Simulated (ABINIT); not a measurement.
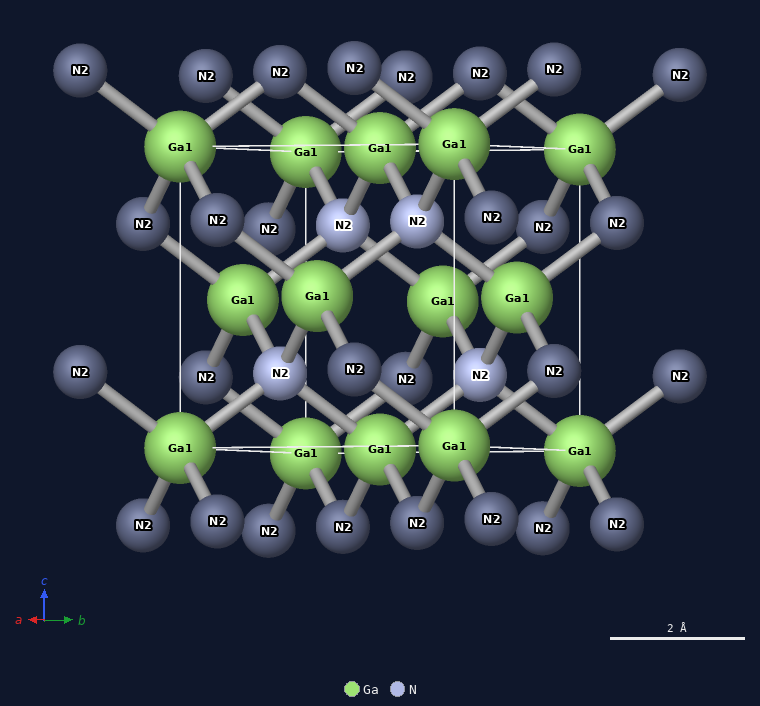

The input geometry (ball-and-stick view of the cell 4 times as large as that of the calculation, set on its symmetry axes, seen at an oblique angle; neighbours outside the cell are drawn fainter; atoms are numbered from 1 in the order of the input). An atom can appear more than once, as a periodic image. Near neighbours in the periodic cell (some may lie outside the picture): Ga has 4 N at 1.95 Å; N has 4 Ga at 1.95 Å.

GaN: single-point calculation

- system: GaN (2 atoms in the cell)
- method: Kohn-Sham DFT of a periodic cell, LDA, PseudoDojo NC SR LDA v0.4 stringent, no spin polarisation (ABINIT 10.8.3)

The structure derives from a Materials Project entry.

## Input
```
# Pseudopotentials
pp_dirpath "./"
pseudos "Ga.upf, N.upf"

# Structure
acell 3*1.0
rprim
     0.0000000000     4.2584989699     4.2584989699
     4.2584989699     0.0000000000     4.2584989699
     4.2584989699     4.2584989699     0.0000000000
ntypat 2
znucl 31 7
natom 2
typat 1 2
xred
     0.0000000000     0.0000000000     0.0000000000
     0.2500000000     0.2500000000     0.2500000000

# Plane-wave basis
ecut 61.0

# k points
kptopt 1
ngkpt 10 10 10
nshiftk 1
shiftk 0.0 0.0 0.0

# Exchange and correlation
ixc 7

# Bands and occupations
nband 17
occopt 7
tsmear 0.00183747

# SCF cycle
nstep 100
tolvrs 1.0e-10

# Output
iomode 3
prtwf 0
prtden 0
prteig 0
prtebands 0
```

Run as:
```bash
abinit run.abi > log 2>&1
```

## The program's output
```
.Version 10.8.3 of ABINIT
 Symmetries : space group F-4 3 m (#216); Bravais cF (face-center cubic)
================================================================================
 Values of the parameters that define the memory need of the present run
     intxc =       0    ionmov =       0      iscf =       7    lmnmax =       6
     lnmax =       6     mgfft =      45  mpssoang =       3    mqgrid =    3001
     natom =       2  nloc_mem =       1    nspden =       1   nspinor =       1
    nsppol =       1      nsym =      24    n1xccc =    2501    ntypat =       2
    occopt =       7   xclevel =       1
       mpw =        3548          nfft =       91125          nkpt =          47
================================================================================
================================================================================

--------------------------------------------------------------------------------
------------- Echo of variables that govern the present computation ------------
--------------------------------------------------------------------------------
 -outvars: echo values of preprocessed input variables --------
            acell      1.0000000000E+00  1.0000000000E+00  1.0000000000E+00 Bohr
              amu      6.97230000E+01  1.40067400E+01
             ecut      6.10000000E+01 Hartree
              ixc           7
         kptrlatt       10    0    0      0   10    0      0    0   10
          kptrlen      6.02242700E+01
            natom           2
            nband          17
            ngfft          45      45      45
             nkpt          47
            nstep         100
             nsym          24
           ntypat           2
           occopt           7
           prtden           0
        prtebands           0
           prteig           0
            prtwf           0
            rprim      0.0000000000E+00  4.2584989699E+00  4.2584989699E+00
                       4.2584989699E+00  0.0000000000E+00  4.2584989699E+00
                       4.2584989699E+00  4.2584989699E+00  0.0000000000E+00
          spgroup         216
           tolvrs      1.00000000E-10
           tsmear      1.83747000E-03 Hartree
            typat      1  2
           xangst      0.0000000000E+00  0.0000000000E+00  0.0000000000E+00
                       1.1267503030E+00  1.1267503030E+00  1.1267503030E+00
            xcart      0.0000000000E+00  0.0000000000E+00  0.0000000000E+00
                       2.1292494849E+00  2.1292494849E+00  2.1292494849E+00
             xred      0.0000000000E+00  0.0000000000E+00  0.0000000000E+00
                       2.5000000000E-01  2.5000000000E-01  2.5000000000E-01
            znucl       31.00000    7.00000

================================================================================

 chkinp: Checking input parameters for consistency.

================================================================================
== DATASET  1 ==================================================================

--- !DatasetInfo
iteration_state: {dtset: 1, }
dimensions: {natom: 2, nkpt: 47, mband: 17, nsppol: 1, nspinor: 1, nspden: 1, mpw: 3548, }
cutoff_energies: {ecut:  61.0, pawecutdg:  -1.0, }
electrons: {nelect:   2.60000000E+01, charge:   0.00000000E+00, occopt:   7.00000000E+00, tsmear:   1.83747000E-03, }
meta: {optdriver: 0, ionmov: 0, optcell: 0, iscf: 7, paral_kgb: 0, }
...

 Exchange-correlation functional for the present dataset will be:
  LDA: Perdew-Wang 92 LSD fit to Ceperley-Alder data - ixc=7
  J.P.Perdew and Y.Wang, PRB 45, 13244 (1992)

 Real(R)+Recip(G) space primitive vectors, cartesian coordinates (Bohr,Bohr^-1):
 R(1)=  0.0000000  4.2584990  4.2584990  G(1)= -0.1174123  0.1174123  0.1174123
 R(2)=  4.2584990  0.0000000  4.2584990  G(2)=  0.1174123 -0.1174123  0.1174123
 R(3)=  4.2584990  4.2584990  0.0000000  G(3)=  0.1174123  0.1174123 -0.1174123
 Unit cell volume ucvol=  1.5445417E+02 bohr^3
 Angles (23,13,12)=  6.00000000E+01  6.00000000E+01  6.00000000E+01 degrees

 getcut: wavevector=  0.0000  0.0000  0.0000  ngfft=  45  45  45
         ecut(hartree)=     61.000   => boxcut(ratio)=   2.07803

--- Pseudopotential description ------------------------------------------------
- pspini: atom type   1  psp file is ./Ga.upf
12 -1012 2 -1 1858                            pspcod,pspxc,lmax,lloc,mmax
     nproj     2     2     2

- pspini: atom type   2  psp file is ./N.upf
12 -1012 1 -1 1058                            pspcod,pspxc,lmax,lloc,mmax
     nproj     2     2     0

   7.07354840E+02                                ecore*ucvol(ha*bohr**3)
--------------------------------------------------------------------------------

================================================================================

--- !BeginCycle
iteration_state: {dtset: 1, }
solver: {iscf: 7, nstep: 100, nline: 4, wfoptalg: 0, }
tolerances: {tolvrs: 1.00E-10, }
...

     iter   Etot(hartree)      deltaE(h)  residm     vres2
 ETOT  1  -257.37877408720    -2.574E+02 7.920E-01 1.604E+03
 ETOT  2  -258.16227300637    -7.835E-01 2.687E-02 1.945E+03
 ETOT  3  -258.36737276965    -2.051E-01 5.923E-03 5.371E+00
 ETOT  4  -258.36779976074    -4.270E-04 3.924E-03 1.481E+00
 ETOT  5  -258.36787201746    -7.226E-05 2.294E-04 2.889E-01
 ETOT  6  -258.36790265473    -3.064E-05 5.592E-04 6.202E-03
 ETOT  7  -258.36790312839    -4.737E-07 4.160E-05 3.677E-04
 ETOT  8  -258.36790316900    -4.061E-08 2.069E-04 1.144E-04
 ETOT  9  -258.36790317993    -1.092E-08 1.217E-05 1.652E-07
 ETOT 10  -258.36790317995    -2.285E-11 6.642E-05 2.986E-10
 ETOT 11  -258.36790317997    -1.518E-11 4.355E-06 5.364E-12

 At SCF step   11       vres2   =  5.36E-12 < tolvrs=  1.00E-10 =>converged.

 Cartesian components of stress tensor (hartree/bohr^3)
  sigma(1 1)=  2.19116588E-04  sigma(3 2)=  0.00000000E+00
  sigma(2 2)=  2.19116588E-04  sigma(3 1)=  0.00000000E+00
  sigma(3 3)=  2.19116588E-04  sigma(2 1)=  0.00000000E+00

--- !ResultsGS
iteration_state: {dtset: 1, }
comment   : Summary of ground state results
lattice_vectors:
- [  0.0000000,   4.2584990,   4.2584990, ]
- [  4.2584990,   0.0000000,   4.2584990, ]
- [  4.2584990,   4.2584990,   0.0000000, ]
lattice_lengths: [   6.02243,    6.02243,    6.02243, ]
lattice_angles: [ 60.000,  60.000,  60.000, ] # degrees, (23, 13, 12)
lattice_volume:   1.5445417E+02
convergence: {deltae: -1.518E-11, res2:  5.364E-12, residm:  4.355E-06, diffor: null, }
etotal    :  -2.58367903E+02
entropy   :   0.00000000E+00
fermie    :   2.63154332E-01
cartesian_stress_tensor: # hartree/bohr^3
- [  2.19116588E-04,   0.00000000E+00,   0.00000000E+00, ]
- [  0.00000000E+00,   2.19116588E-04,   0.00000000E+00, ]
- [  0.00000000E+00,   0.00000000E+00,   2.19116588E-04, ]
pressure_GPa:  -6.4466E+00
xred      :
- [  0.0000E+00,   0.0000E+00,   0.0000E+00, Ga]
- [  2.5000E-01,   2.5000E-01,   2.5000E-01,  N]
cartesian_forces: # hartree/bohr
- [ -4.93983701E-31,   1.37108020E-47,   4.93983701E-31, ]
- [  4.93983701E-31,  -1.37108020E-47,  -4.93983701E-31, ]
force_length_stats: {min:   6.98598449E-31, max:   6.98598449E-31, mean:   6.98598449E-31, }
...

 Integrated electronic density in atomic spheres:
 ------------------------------------------------
 Atom  Sphere_radius  Integrated_density
    1        2.00000         18.91958292
    2        2.00000          5.21514063
================================================================================

 ----iterations are completed or convergence reached----

 Mean square residual over all n,k,spin=   10.328E-09; max=  43.552E-07
 reduced coordinates (array xred) for    2 atoms
       0.000000000000      0.000000000000      0.000000000000
       0.250000000000      0.250000000000      0.250000000000
 rms dE/dt=  2.4291E-30; max dE/dt=  4.2073E-30; dE/dt below (all hartree)
    1      -0.000000000000      0.000000000000      0.000000000000
    2       0.000000000000      0.000000000000      0.000000000000

 cartesian coordinates (angstrom) at end:
    1      0.00000000000000     0.00000000000000     0.00000000000000
    2      1.12675030299809     1.12675030299809     1.12675030299809

 cartesian forces (hartree/bohr) at end:
    1     -0.00000000000000     0.00000000000000     0.00000000000000
    2      0.00000000000000    -0.00000000000000    -0.00000000000000
 frms,max,avg= 4.0333600E-31 4.9398370E-31   0.000E+00  0.000E+00  0.000E+00 h/b

 cartesian forces (eV/Angstrom) at end:
    1     -0.00000000000000     0.00000000000000     0.00000000000000
    2      0.00000000000000    -0.00000000000000    -0.00000000000000
 frms,max,avg= 2.0740371E-29 2.5401663E-29   0.000E+00  0.000E+00  0.000E+00 e/A
 length scales=  1.000000000000  1.000000000000  1.000000000000 bohr
              =  0.529177210544  0.529177210544  0.529177210544 angstroms
 Fermi (or HOMO) energy (hartree) =   0.26315   Average Vxc (hartree)=  -0.44887
 Eigenvalues (hartree) for nkpt=  47  k points:
 kpt#   1, nband= 17, wtk=  0.00100, kpt=  0.0000  0.0000  0.0000 (reduced coord)
  -4.95123   -3.15907   -3.15907   -3.15907   -0.34187   -0.26154   -0.26154   -0.26154
  -0.25007   -0.25007    0.23812    0.23812    0.23812    0.30273    0.61154    0.61154
   0.61154
      occupation numbers for kpt#   1
   2.00000    2.00000    2.00000    2.00000    2.00000    2.00000    2.00000    2.00000
   2.00000    2.00000    2.00000    2.00000    2.00000    0.00000    0.00000    0.00000
   0.00000
 prteigrs : prtvol=0 or 1, do not print more k-points.

--- !EnergyTerms
iteration_state     : {dtset: 1, }
comment             : Components of total free energy in Hartree
kinetic             :  1.27497121457761E+02
hartree             :  1.00202385495309E+02
xc                  : -2.83355151780043E+01
Ewald energy        : -1.35314831383947E+02
psp_core            :  4.57970700582621E+00
local_psp           : -2.66444883130781E+02
non_local_psp       : -6.05518874461295E+01
internal            : -2.58367903179965E+02
'-kT*entropy'       : -4.82230058252413E-18
total_energy        : -2.58367903179965E+02
total_energy_eV     : -7.03054880699426E+03
band_energy         : -3.11923366447655E+01
...

 Cartesian components of stress tensor (hartree/bohr^3)
  sigma(1 1)=  2.19116588E-04  sigma(3 2)=  0.00000000E+00
  sigma(2 2)=  2.19116588E-04  sigma(3 1)=  0.00000000E+00
  sigma(3 3)=  2.19116588E-04  sigma(2 1)=  0.00000000E+00

-Cartesian components of stress tensor (GPa)         [Pressure= -6.4466E+00 GPa]
- sigma(1 1)=  6.44663259E+00  sigma(3 2)=  0.00000000E+00
- sigma(2 2)=  6.44663259E+00  sigma(3 1)=  0.00000000E+00
- sigma(3 3)=  6.44663259E+00  sigma(2 1)=  0.00000000E+00

== END DATASET(S) ==============================================================
================================================================================

 -outvars: echo values of variables after computation  --------
            acell      1.0000000000E+00  1.0000000000E+00  1.0000000000E+00 Bohr
           etotal     -2.5836790318E+02
            fcart     -4.9398370070E-31  1.3710801958E-47  4.9398370070E-31
                       4.9398370070E-31 -1.3710801958E-47 -4.9398370070E-31
            rprim      0.0000000000E+00  4.2584989699E+00  4.2584989699E+00
                       4.2584989699E+00  0.0000000000E+00  4.2584989699E+00
                       4.2584989699E+00  4.2584989699E+00  0.0000000000E+00
           strten      2.1911658795E-04  2.1911658795E-04  2.1911658795E-04
                       0.0000000000E+00  0.0000000000E+00  0.0000000000E+00
           xangst      0.0000000000E+00  0.0000000000E+00  0.0000000000E+00
                       1.1267503030E+00  1.1267503030E+00  1.1267503030E+00
             xred      0.0000000000E+00  0.0000000000E+00  0.0000000000E+00
                       2.5000000000E-01  2.5000000000E-01  2.5000000000E-01
 Calculation completed.
```

## Key numbers

```tsv
quantity	value
outcome	converged
space group (tolerance 0.01 Å)	F-43m (216)
electrons treated	26
free energy	−7030.5488 eV
Fermi energy	7.161 eV
gap on the k-point mesh	1.76 eV
pressure	−6.45 GPa
largest force (length of the vector)	under 0.001 eV/Å
hardware	1 thread of Arm Neoverse V1, 24 GiB of memory available, shared host
wall time	1.7 min
peak memory	0.11 GiB
```

The cell is under a tension of 6.4 GPa at this level, so it is not at its volume of zero pressure.
